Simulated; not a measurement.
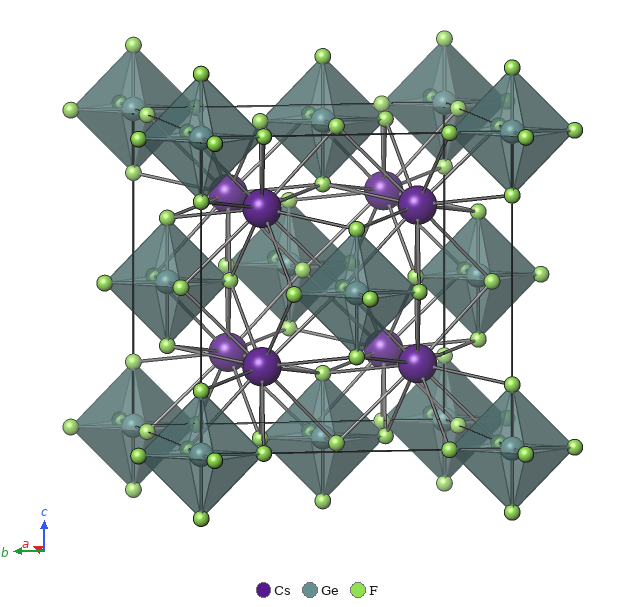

Shown here is a polyhedral view of the crystal, taken from a general direction. The parallelepiped is the conventional unit cell. Some neighbours outside the box are added.

Pairs joined by sticks: Cs–F up to 3.91 Å, F–Ge up to 2.28 Å (cut-off distances).

The composition is Cs2GeF6.

What are the neighbours of Ge?

Six F in an octahedral arrangement.

Does the bonding give isolated units, chains, sheets or a framework?

With all bonds counted the structure is a three-dimensional framework. Leaving out the bonds to Cs, what remains is separate GeF6 groups.

What shapes are drawn, and how do they link up?

The polyhedra are GeF6 octahedra; they share no atoms with one another.

Origin of the cell: a structure as deposited in the Crystallography Open Database. Earlier steps of the study may have refined or changed the cell and positions. It went into a calculation with the program.

At this level of theory the cell isn't at rest (force components up to 0.6 eV/Å), so its distances can differ from those at equilibrium, the more so the softer the solid.

The PBE band structure behind this (9 atoms in its input) needed 6.6 s of wall time on 2 threads of AMD EPYC 7R13 (Zen 3), with a peak memory of 0.77 GiB. The command was `dft run input.yaml --threads 2 --pin off --max-ram 20275MiB --backend cpu --events-out ev --progress --plain --runs-dir out`. The host was shared, so the time is rough. The program was a development build.
